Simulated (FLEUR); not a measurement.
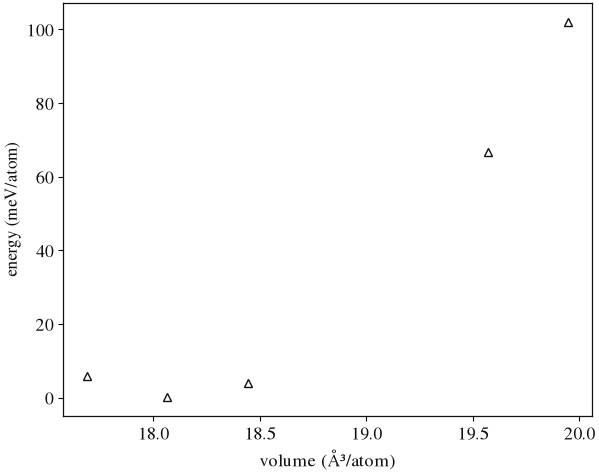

The picture above shows the energy against volume for Ta, space group P6_3/mmc (No. 194).

Starting cell:
```cif
data_structure
_symmetry_space_group_name_H-M 'P 1'
_symmetry_Int_Tables_number 1
_cell_length_a 2.9004
_cell_length_b 2.9004
_cell_length_c 5.1663
_cell_angle_alpha 90.000
_cell_angle_beta 90.000
_cell_angle_gamma 120.000
_cell_volume 37.64
loop_
_atom_site_label
_atom_site_type_symbol
_atom_site_fract_x
_atom_site_fract_y
_atom_site_fract_z
_atom_site_occupancy
Ta1 Ta 0.33333 0.66667 0.25000 1
Ta2 Ta 0.66667 0.33333 0.75000 1
```

Calculation (FLEUR MaX-R8.1 (later development tree)): all-electron LAPW DFT, no spin polarisation; energies at scaled volumes of the given cell, shape and fractions fixed, counted from the fit's minimum, third-order Birch-Murnaghan fit. Level: PBEsol.

| setting | value |
| --- | --- |
| k mesh | 11×11×5 |
| occupations | Fermi–Dirac |
| smearing width | 0.05 eV |
| potentials | all electron |
| program settings | basis FLAPW, kmax 4.1 1/bohr |

The points at volume 18.82 Å³/atom and 19.19 Å³/atom are left out of the plot. What values does the calculation give there?

```csv
volume (Å³/atom),energy (meV/atom)
18.82,17
19.19,38
```

Keep in mind: the atomic fractions, and in a volume scan the shape, are frozen while scaling, which makes layered, chain and framework solids too stiff.
